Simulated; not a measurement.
# VO2 (P4_2/mnm): notebook

One crystal, VO2, is run at these levels: BLYP, PBE; tasks: relaxation of cell and atoms, single point.

All numbers are computed with an electronic-structure code; they aren't measurements. Logs are shortened: lines on timing, memory, paths and dates and some standing lists are left out, and cuts for length are marked.

### Step 1. Starting point

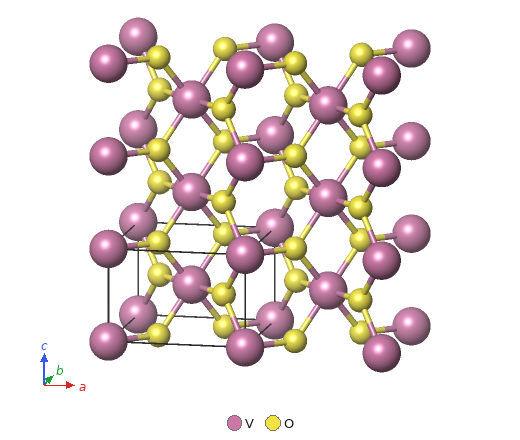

The structure, seen slightly off an axis (vanadium pink, oxygen yellow).

The cell is a database's computed one.

### Step 2. Relaxation of cell and atoms, BLYP, collinear spin, ferromagnetic start

The input, input.yaml:

```yaml
crystal:
  lattice:
    - [4.5072020454, 0.0, 0.0]
    - [0.0, 4.5072020454, 0.0]
    - [0.0, 0.0, 3.04445]
  atoms:
    - { symbol: V, position: [0.5, 0.5, 0.5], spin: 2.0 }
    - { symbol: V, position: [0.0, 0.0, 0.0], spin: 2.0 }
    - { symbol: O, position: [0.200358, 0.799642, 0.5] }
    - { symbol: O, position: [0.799642, 0.200358, 0.5] }
    - { symbol: O, position: [0.700358, 0.700358, 0.0] }
    - { symbol: O, position: [0.299642, 0.299642, 0.0] }
hamiltonian:
  xc: blyp
  pseudopotentials: { kind: paw }
magnetization:
  spin_polarized: true
kpoints:
  mp_grid: { grid: [6, 6, 9] }
scf:
  occupations: { method: fermi_dirac, width: 0.05 }
output:
  forces: true
  stress: true
relax:
  f_tol: 0.01
  max_steps: 40
  cell: { stress_tol: 0.05 }
```

Potentials or basis: built-in PAW.

The run is started by

```console
> dft run input.yaml --threads 2 --pin off --max-ram 5632MiB --backend cpu --events-out ev --progress --plain --runs-dir out
```

The log of the run:

```text
Warning: RAYON_NUM_THREADS=2 ignored (pool sized by the plan → 2); use --threads N
Engine: dft, x86_64-unknown-linux-gnu
Pseudopotentials: kind: paw
Pseudopotential: V, paw, valence charge 13, recommended cutoff 420 eV (normal), V.paw
Pseudopotential: O, paw, valence charge 6, recommended cutoff 420 eV (normal), O.paw
Functional definition: BLYP
  parameter beta = 0.0042
  parameter a = 0.04918
  parameter b = 0.132
  parameter c = 0.2533
  parameter d = 0.349
  exchange = b88_x(beta = beta)
  correlation = lyp_c(a = a, b = b, c = c, d = d)
Crystal: 6 atoms, lattice volume = 61.848 Å³
Basis set: ecut = 420 eV, 1195 PW (Γ), exchange–correlation on 64×64×48 points (8 copies of the dense FFT grid, shifted against one another)
Bands: 33, of which v1, the nominal top of the filled ones, is band 25 counted from 1 (24 counted from 0)
Symmetry: 16 space group operations
Space group: P42/mnm (ITA 136), of the structure as read, at distance tolerance 4.0e-5 Å
Magnetic group: BNS 136.495 (UNI 1155), of the structure as read, at distance tolerance 4.0e-5 Å
k-points: 50 of 324
Non-local potential: V, projectors of the file, l = 0: 3, l = 1: 2, l = 2: 3, l = 3: 1
Non-local potential: O, projectors of the file, l = 0: 2, l = 1: 2, l = 2: 1
PAW form: soft (Blöchl's): semilocal exchange-correlation on the pseudo side does not see the compensation charge
PAW frozen core: V, regenerated for the run's functional, and the local potential with it (the file was generated under x = pbe(κ = 0.804, μ = 0.2195149727645171), c = pbe(β = 0.06672455060314922))
PAW frozen core: O, regenerated for the run's functional, and the local potential with it (the file was generated under x = pbe(κ = 0.804, μ = 0.2195149727645171), c = pbe(β = 0.06672455060314922))
PAW one-centre angular grid: V, 590 points (default); XC on 64 Gauss nodes
PAW one-centre angular grid: O, 110 points (default); XC on 64 Gauss nodes
Initial density: superposition of atomic densities (chi_scale 0.1, normalization cell, long waves kept (reshape's long-wave potential 0.00 eV rms))
Starting moments: Σ|m| = 4 μB on 2 of 6 sites
Initial wavefunctions: pseudopotential atomic-orbital guess
Functional: x = b88, c = lyp
SCF iter   1: F=—  HF=-8120.243881 eV  |F-HF|=—  |Δ(HF+E_count)|=         —  Δρ=5.16e-2 (↑3.30e-2 ↓5.16e-2)  dr2=1.96e0  dr2_m=5.85e-1  M=2.000 μB ∫|m|=3.148 μB  β_m=0.30  ethr=3.10e-3  ⟨swp⟩=5.5  Hψ=11185  notcnv=0  defer=1
Mixer restart at iter 1: flushing history
preconditioner: auto → Kerker (q_TF=auto, 2.633 Å⁻¹)  [metal: Δε(μ)=0.020 eV  Ē_g=9.593 eV  σ=0.050 eV  W_gap=0.10  n_scr=18 (ndim 8)  ℏωp=27.5 eV  f_vac=0.000  D(μ)=6.16/eV (n_scr^D=72)]
spin=Collinear: Kerker preconditioning applied to the charge; magnetization (m = ρ↑ − ρ↓) channel mixes plain (no charge-response kernel on spin).
SCF iter   2: F=—  HF=-8119.838779 eV  |F-HF|=—  |Δ(HF+E_count)|=   4.05e-1  Δρ=3.65e-2 (↑2.24e-2 ↓3.65e-2)  dr2=9.22e-1  dr2_m=3.00e-1  M=2.000 μB ∫|m|=3.103 μB  β_m=0.56  ethr=3.10e-3  ⟨swp⟩=2.0  Hψ=4634  notcnv=0  defer=136
SCF iter   3: F=—  HF=-8119.997265 eV  |F-HF|=—  |Δ(HF+E_count)|=   1.58e-1  Δρ=1.18e-2 (↑1.06e-2 ↓1.18e-2)  dr2=1.85e-1  dr2_m=3.70e-2  M=2.000 μB ∫|m|=2.856 μB  β_m=0.67  ethr=1.84e-3  ⟨swp⟩=2.2  Hψ=5428  notcnv=0  defer=136
[... 126 lines left out ...]
SCF iter   5: F=—  HF=-8120.214762 eV  |F-HF|=—  |Δ(HF+E_count)|=   2.04e-9  Δρ=6.19e-8 (↑5.38e-8 ↓6.19e-8)  dr2=5.38e-12  dr2_m=8.37e-14  M=1.998 μB ∫|m|=2.405 μB  β_m=0.91  ethr=1.00e-12  ⟨swp⟩=2.3  Hψ=4266  notcnv=0
SCF iter   6: F=-8120.214762 eV  HF=-8120.214762 eV  |F-HF|=2.73e-12  |Δ(HF+E_count)|=  2.46e-11  Δρ=4.72e-8 (↑4.72e-8 ↓3.74e-8)  dr2=5.87e-12  dr2_m=2.44e-14  M=1.998 μB ∫|m|=2.405 μB  ethr=1.00e-12  ⟨swp⟩=2.0  Hψ=8593  notcnv=0
SCF 9 converged in 6 iterations: F = -8120.214762 eV  dr2 = 5.87e-12
relax step   9: F+E_penalty+E_count = -8120.21476226 eV  Δ(F+E_penalty+E_count) = -6.210e-4 eV  max|allowed force component| = 8.636e-4 eV/Å  Δτ_max = 0.0000 Å  P = +0.026 GPa  Ω = 61.356 Å³  stress off target by 2.79e-2 GPa  SCF on the basis re-selected at this cell (its energy is not comparable with the rows above)  (6 SCF iters)
basis re-selected at this cell: Δ(F+E_penalty+E_count) = -6.210e-4 eV, ΔP = +0.012 GPa vs the last step (what re-selecting the basis moved, of the pressure what is left beyond the Pulay correction that the steps carried, after the strain that the cell walked since its last selection, with what the two solves' SCF thresholds leave and, on support functions, any second-order correction that the steps lacked; it is no measure of the basis error at this ecutwfc). This SCF's stress stands 2.79e-2 GPa from its target on what of the cell is left free (relax.cell.stress_tol is 5.00e-2 GPa) and its largest allowed force component is 8.64e-4 eV/Å (relax.f_tol is 1.00e-2 eV/Å): within both
SCF converged after 6 iterations
Magnetization: 1.9984 μB (25.9992 up, 24.0008 down)
Absolute magnetization: 2.4056 μB (∫|ρ↑−ρ↓|, with the PAW one-centre terms)
Spin contamination: 0.0401 ħ² per cell (⟨S²⟩ above its minimum at these occupations)
Per-site moments (μB) at R_I (Å): [(0.8456383650220332, 0.7990172506215973), (0.8456383650220337, 0.7990172506215975), (-0.04464817143995707, 0.7990172506215975), (-0.04464817143995701, 0.7990172506215975), (-0.04464817143995692, 0.7990172506215977), (-0.044648171439956946, 0.7990172506215973)]
Free energy (F): -8120.214762 eV
Harris-Foulkes:  -8120.214762 eV  (|F-HF|=2.73e-12)
Internal energy: -8120.189393 eV  (E = F + TS)
E sigma→0 (E₀):  -8120.202078 eV
Entropy (-TS):   -0.025369 eV (-4.228 meV/atom)
Fermi energy:    10.620159 eV
--- Per-component energies (eV) ---
  E_band       = -455.205342
  E_kinetic    = 1367.145641
  E_local      = -3654.828066  (includes V_loc(G=0)·N_el)
  E_nonlocal   = 95.057855
  E_hartree    = 1480.645577
  E_xc         = -548.378020
  E_vxc        = -695.515770  (∫ρ·V_xc dr)
  E_paw        = -2879.845303  (= ΣΔE_a)
  E_vpaw       = -528.366558  (= ΣTr[D̂ρ^β])
  E_aug_tail   = 0.010505  (compensation charges beyond the density's cutoff)
  E_ewald      = -3980.040366
  E_core_change = 0.042783  (= ΣΔE_core)
  E_smearing   = -0.025369  (= −TS)
  E_closure    = 0.000000  (closes the sum)
  Σ components = -8120.214762   (vs F -8120.214762, Δ=0.00e0)
--- Forces (eV/Å), atoms counted from 1 ---
  atom   1  V     -0.00000000    -0.00000000     0.00000000
  atom   2  V      0.00000000    -0.00000000     0.00000000
  atom   3  O      0.00086364    -0.00086364     0.00000000
  atom   4  O     -0.00086364     0.00086364    -0.00000000
  atom   5  O      0.00086364     0.00086364     0.00000000
  atom   6  O     -0.00086364    -0.00086364    -0.00000000
  max |Σ_I F_I| component: 6.94e-18 eV/Å
--- Stress (GPa, compression-positive) ---
        0.027894       0.000000       0.000000
        0.000000       0.027894      -0.000000
        0.000000      -0.000000       0.022421
  P = ⅓ Tr σ = 0.0261 GPa (0.261 kbar)
--- Relaxed structure (7 steps of the walk, 7 accepted, 2 SCFs on fresh bases) ---
  F+E_penalty+E_count = -8120.21476226 eV   max|allowed force component| = 8.636e-4 eV/Å   (the final SCF, on the basis selected at the relaxed cell)
  cell:  # Å, volume = 61.3562 Å³
    - [4.623453730991463, -1.1798270466834932e-33, -1.5775981829290093e-34]
    - [-7.408216339640539e-34, 4.623453730991463, -5.213189276043343e-34]
    - [-3.2432673837543426e-34, -3.521318532336091e-34, 2.8702880605607897]
  atoms:
    - { symbol: V, position: [0.5, 0.5, 0.5] }
    - { symbol: V, position: [6.414635430522614e-20, -6.414635430522629e-20, -5.958800496373643e-35] }
    - { symbol: O, position: [0.1989604782725452, 0.8010395217274551, 0.5] }
    - { symbol: O, position: [0.8010395217274551, 0.1989604782725452, 0.5] }
    - { symbol: O, position: [0.6989604782725451, 0.6989604782725451, 1.9445838114023356e-35] }
    - { symbol: O, position: [0.301039521727455, 0.301039521727455, 2.0131916235701976e-34] }
```

Wall time 2 min (2 threads of Intel Xeon at 2.50GHz (Skylake/Cascade Lake), shared host); peak memory 0.5 GiB.

Results:

```yaml
Free_energy: -8120.2148 eV
Relaxed_volume: 10.23 Å³/atom
Relaxed_cell: a = 4.623 Å, b = 4.623 Å, c = 2.870 Å, α = 90.00°, β = 90.00°, γ = 90.00°
Space_group_after_relaxing: P4_2/mnm (No. 136)
Energy_gained_by_relaxing: 36.6 meV/atom
Ionic_steps: 9
Pressure_after_relaxing: 0.0 GPa
Net_moment: 2.00 μB per cell
Absolute_moment: 2.41 μB per cell
Site_moments: V +0.85; O -0.04 μB
```

Step by step:
| step | energy change (eV) | largest force (eV/Å) | volume (Å³) |
| --- | --- | --- | --- |
| 1 | 0.0000 | 0.2007 | 61.85 |
| 2 | -0.1476 | 0.5094 | 61.55 |
| 3 | -0.2022 | 0.1176 | 60.33 |
| 4 | -0.2081 | 0.0185 | 61.67 |
| 5 | -0.2122 | 0.0125 | 61.28 |
| 6 | -0.2121 | 0.0000 | 61.30 |
| 7 | -0.2187 | 0.0002 | 61.30 |
| 8 | -0.2188 | 0.0012 | 61.36 |
| 9 | -0.2194 | 0.0012 | 61.36 |

Final structure:
```cif
data_structure
_symmetry_space_group_name_H-M 'P 1'
_symmetry_Int_Tables_number 1
_cell_length_a 4.6235
_cell_length_b 4.6235
_cell_length_c 2.8703
_cell_angle_alpha 90.000
_cell_angle_beta 90.000
_cell_angle_gamma 90.000
_cell_volume 61.36
loop_
_atom_site_label
_atom_site_type_symbol
_atom_site_fract_x
_atom_site_fract_y
_atom_site_fract_z
_atom_site_occupancy
V1 V 0.50000 0.50000 0.50000 1
V2 V 0.00000 0.00000 0.00000 1
O1 O 0.19896 0.80104 0.50000 1
O2 O 0.80104 0.19896 0.50000 1
O3 O 0.69896 0.69896 0.00000 1
O4 O 0.30104 0.30104 0.00000 1
```

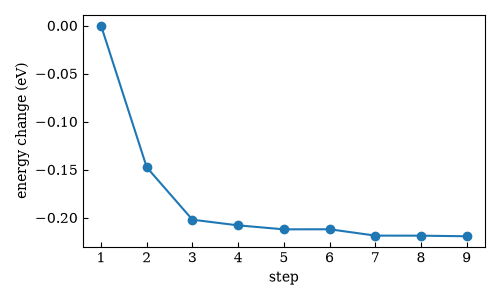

Energy along the run.

Caveat: the plane-wave basis is chosen anew once the cell has moved, so the energies of steps on either side of that aren't comparable; the pressure holds a Pulay correction of +1.0 GPa for the finite cutoff. BLYP gives volumes clearly too large for solids.

### Step 3. Single point, PBE, collinear spin, ferromagnetic start

Edit input.yaml of step 2 so:

```diff
@@ -13,3 +13,3 @@
 hamiltonian:
-  xc: blyp
+  xc: pbe
   pseudopotentials: { kind: paw }
@@ -20,3 +20,3 @@
 scf:
-  occupations: { method: fermi_dirac, width: 0.05 }
+  occupations: { method: gaussian, width: 0.012 }
 output:
@@ -24,5 +24,6 @@
   stress: true
-relax:
-  f_tol: 0.01
-  max_steps: 40
-  cell: { stress_tol: 0.05 }
+  eigenvalues: true
+  write_density: true
+  write_potential: true
+  elf: true
+  volumetric_format: npy
```

Potentials or basis: built-in PAW.

The run is started by

```console
> dft run input.yaml --threads 2 --pin off --max-ram 5632MiB --backend cpu --events-out ev --progress --plain --runs-dir out
```

Run time: 21 s. Hardware: 2 threads of Intel Xeon at 2.50GHz (Skylake/Cascade Lake), shared host; peak memory 0.5 GiB.

It converged, with:

```yaml
Free_energy: -8098.4433 eV
Pressure: -9.1 GPa
Largest_force: 0.197 eV/Å
Band_gap_on_the_k_mesh: none (metal or under the smearing width)
Net_moment: 2.00 μB per cell
Absolute_moment: 2.57 μB per cell
Site_moments: V +0.86; O -0.06 μB
```

Forces on the atoms (eV/Å):
```
V    0.000  0.000  0.000
V    0.000  0.000  0.000
O   -0.139  0.139  0.000
O    0.139 -0.139  0.000
O   -0.139 -0.139  0.000
O    0.139  0.139  0.000
```

Stress tensor (GPa, compression positive):
```
 -2.53   0.00   0.00
  0.00  -2.53   0.00
  0.00   0.00 -22.19
```

Levels at points of the mesh, in eV from the Fermi level:
Spin up:
| k point | band 22 | band 23 | band 24 | band 25 | band 26 | band 27 | band 28 | band 29 | band 30 | band 31 |
| --- | --- | --- | --- | --- | --- | --- | --- | --- | --- | --- |
| (0.00, 0.00, 0.00) | -1.54 | -1.54 | -1.04 | -0.77 | -0.47 | -0.34 | -0.34 | -0.33 | 1.88 | 1.91 |
| (0.00, -0.50, 0.00) | -3.32 | -1.80 | -1.80 | -0.13 | -0.13 | 0.38 | 0.38 | 0.94 | 0.94 | 3.44 |
| (-0.50, -0.50, 0.00) | -2.77 | -2.36 | -2.36 | -0.71 | -0.71 | -0.31 | -0.31 | 1.34 | 1.34 | 3.30 |
Spin down:
```tsv
k point	band 20	band 21	band 22	band 23	band 24	band 25	band 26	band 27	band 28	band 29
(0.00, 0.00, 0.00)	-3.67	-2.06	-1.66	-1.66	-1.22	0.60	0.72	0.80	0.91	0.91
(0.00, -0.50, 0.00)	-4.35	-3.21	-3.21	-1.94	-1.94	1.15	1.15	1.55	1.55	1.87
(-0.50, -0.50, 0.00)	-3.29	-2.83	-2.83	-2.42	-2.42	0.59	0.59	0.94	0.94	2.14
```

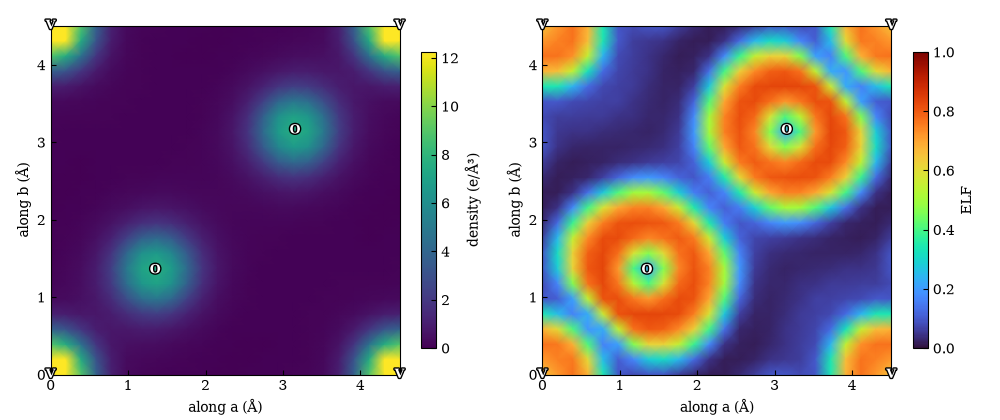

Density (left) and ELF (right) in the ab plane at z = 0.000 (fractional), which holds V and O. Only atoms in the plane are labelled; the density scale stops at 12.24 e/Å³. Both are smooth pseudo-fields of the valence electrons: close to the nuclei they are not physical.

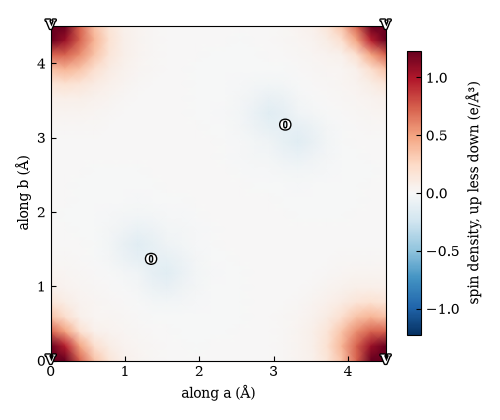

Spin density in the ab plane at z = 0.000 (fractional), which holds V and O.

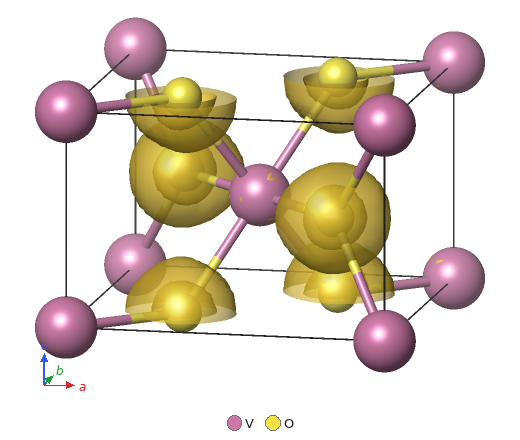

Surface of ELF = 0.77, just under the lower of the main maxima, in one cell; it is cut at the cell's faces.

The highest ELF values outside the cores: 0.83 in the shell around O, 0.6 Å from O.

Caveat: the pressure holds a Pulay correction of +0.8 GPa for the finite cutoff; semilocal functionals often make such compounds metallic where correlation or magnetic order opens a gap, which also shifts bond lengths. With open d or f shells a metallic result of PBE can be an artefact of self-interaction; +U or a hybrid may open a gap.
